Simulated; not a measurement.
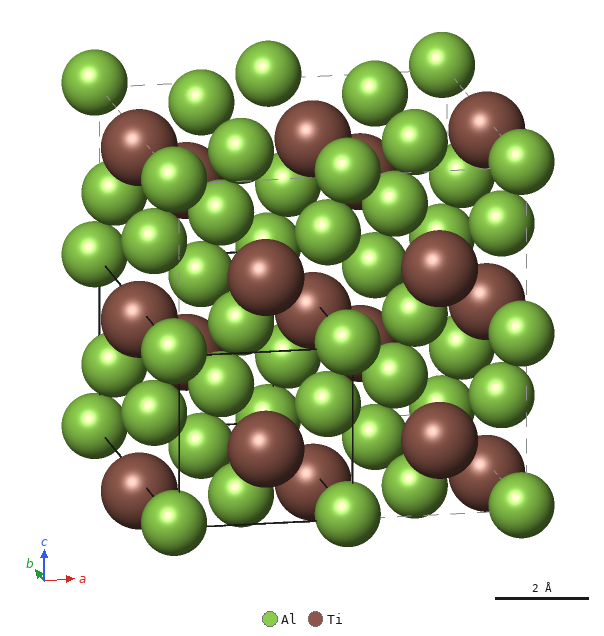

We look at a spheres-only model of the crystal slightly off an axis. The picture spans 2×1×2 cells, one drawn cell (a repeat of the simulation cell) being drawn with solid lines.

TiAl3, a = 3.82 Å, b = 8.56 Å, c = 3.82 Å, α = 90.00°, β = 90.00°, γ = 90.00°.

The calculation used an electronic-structure code, DFT PBE, scalar-relativistic, plane waves, PAW, with plane waves up to 420 eV, k-points about 0.17 Å⁻¹ apart, Gaussian smearing of 0.1 eV, no spin polarisation.

Question: What is the electronic character?

Answer: No gap: in this calculation bands cross the Fermi level.

Question: Would the cell expand or shrink if it could?

Answer: The computed pressure is 6.5 GPa (compressed: it would expand). The stress isn't hydrostatic: its largest component is 8.4 GPa in size.

Starting structure: a structure listed in the Materials Project. The cell was then strained or its atoms displaced on purpose. It went into a calculation with the program.

At this level of theory the cell isn't at rest (compressed, at 6 GPa and force components up to 3.8 eV/Å), so its distances can differ from those at equilibrium, the more so the softer the solid.

Run time: the PBE single point behind this (4 atoms in its input) took 51 s of wall time on one thread (processor not recorded). The program was a development build.
